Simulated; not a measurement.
System: Al3Ni5.

Input

```
crystal:
  lattice:
    - [3.2778494058, -3.7004715487, 0.0]
    - [3.2778494058, 3.7004715487, 0.0]
    - [0.0, 0.0, 3.72527337]
  atoms:
    - { symbol: Al, position: [0.5, 0.5, 0.0] }
    - { symbol: Al, position: [0.77873701, 0.22126299, 0.5] }
    - { symbol: Al, position: [0.22126299, 0.77873701, 0.5] }
    - { symbol: Ni, position: [0.0, 0.0, 0.0] }
    - { symbol: Ni, position: [0.0, 0.5, 0.0] }
    - { symbol: Ni, position: [0.5, 0.0, 0.0] }
    - { symbol: Ni, position: [0.27589205, 0.27589205, 0.5] }
    - { symbol: Ni, position: [0.72410795, 0.72410795, 0.5] }
basis:
  ecutwfc: 420
kpoints:
  mp_grid: { grid: [8, 8, 10] }
hamiltonian:
  xc: pbesol
scf:
  occupations: { method: gaussian, width: 0.1 }
output:
  forces: true
  stress: true
  eigenvalues: true
  write_density: true
  write_potential: true
  elf: true
  volumetric_format: npy
relax:
  adjacent_minimum: "off"
  f_tol: 0.005
  max_steps: 80
  cell: { stress_tol: 0.05 }
```

Command:

```sh
dft run input.yaml --threads 4 --pin off --max-ram 12288MiB --backend cpu --events-out ev --progress --plain --runs-dir out
```

Below, planes, directions and counts refer to the conventional cell (a = 6.59 Å, b = 7.38 Å, c = 3.72 Å, α = 90.00°, β = 90.00°, γ = 90.00°).

The fields are those of the run's last geometry, not of the input's.

Space group Cmmm; a cell that goes back to a database of computed crystals (as listed there, or changed since), not necessarily the ambient phase; computed without spin polarisation.

All numbers below come from DFT PBEsol, scalar-relativistic, plane waves, PAW.

**What will maps of the valence pseudo-density and electron localisation function show?**

Al–Al (2.78 Å): ρ is about 0.23 e/Å³ halfway; the ELF is about 0.50 at the midpoint.
Al–Ni (2.47 Å): ρ at the midpoint is about 0.32 e/Å³; the ELF is about 0.40 at the midpoint.

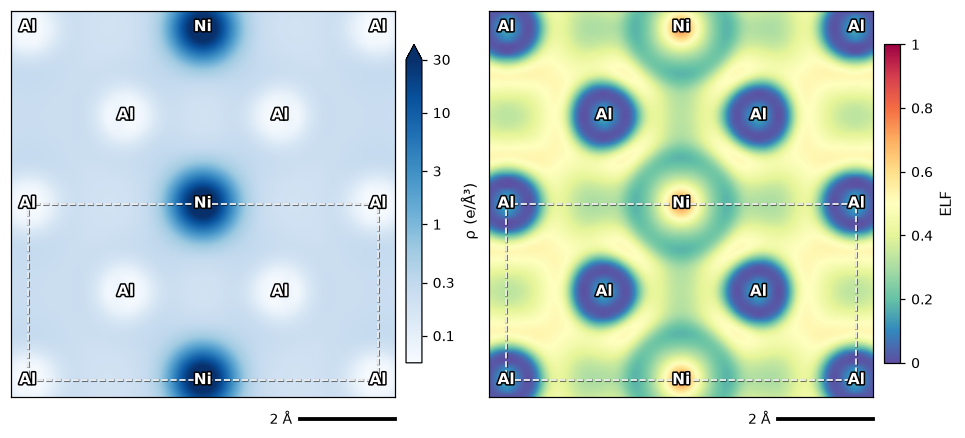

Computed valence pseudo-density and electron localisation function on the (100) plane of the conventional cell, in this order. 

The density is the valence pseudo-density of a PAW calculation; it isn't the true density close to the nuclei.
